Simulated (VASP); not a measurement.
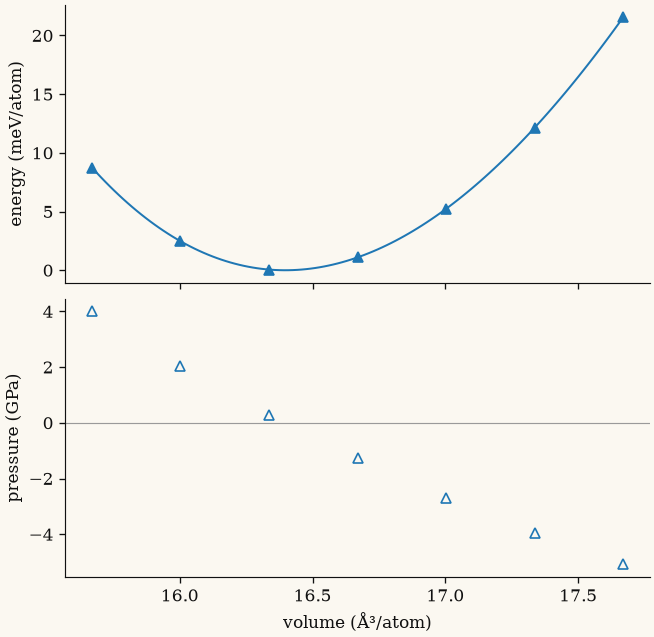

Caption: Energy and pressure against volume for Al, space group P6_3/mmc (No. 194).

A third-order Birch–Murnaghan fit gives V0 = 16.40 Å³/atom, B0 = 80 GPa and B′ = 4.4. The energy is 8.74 meV/atom at volume 15.67 Å³/atom and 21.55 meV/atom at 17.67 Å³/atom; the lowest computed point is at volume 16.34 Å³/atom (0.06 meV/atom), and no other minimum shows. The pressure falls from 4.00 GPa at volume 15.67 Å³/atom to −5.08 GPa at 17.67 Å³/atom, and changes sign near 16.40 Å³/atom.

Calculation (VASP 6.6.1): plane-wave DFT, no spin polarisation; energies at scaled volumes of the given cell, shape and fractions fixed, counted from the fit's minimum, third-order Birch-Murnaghan fit. Level: PBEsol.

| setting | value |
| --- | --- |
| k mesh | 11×11×6 |
| occupations | Fermi–Dirac |
| smearing width | 0.05 eV |
| potentials | VASP PAW PBE potentials, recommended |
| wave cutoff | 520 eV |

Cell as given: a = 2.812 Å, b = 2.812 Å, c = 4.867 Å, α = 90.00°, β = 90.00°, γ = 120.00°; 2 atoms.

Limits of the calculation: the atomic fractions, and in a volume scan the shape, are frozen while scaling, which makes layered, chain and framework solids too stiff.

Wall times with 2 atoms in the input: PBEsol single point, 19 s; PBEsol equation of state (6 runs), 13 s to 2.2 min each. They ran on one MPI rank of AMD EPYC 7R13 (Zen 3). Launch command: `mpirun -np 1 vasp_std > vasp.out`. This isn't a like-for-like benchmark. The hosts were shared, so the times are rough.
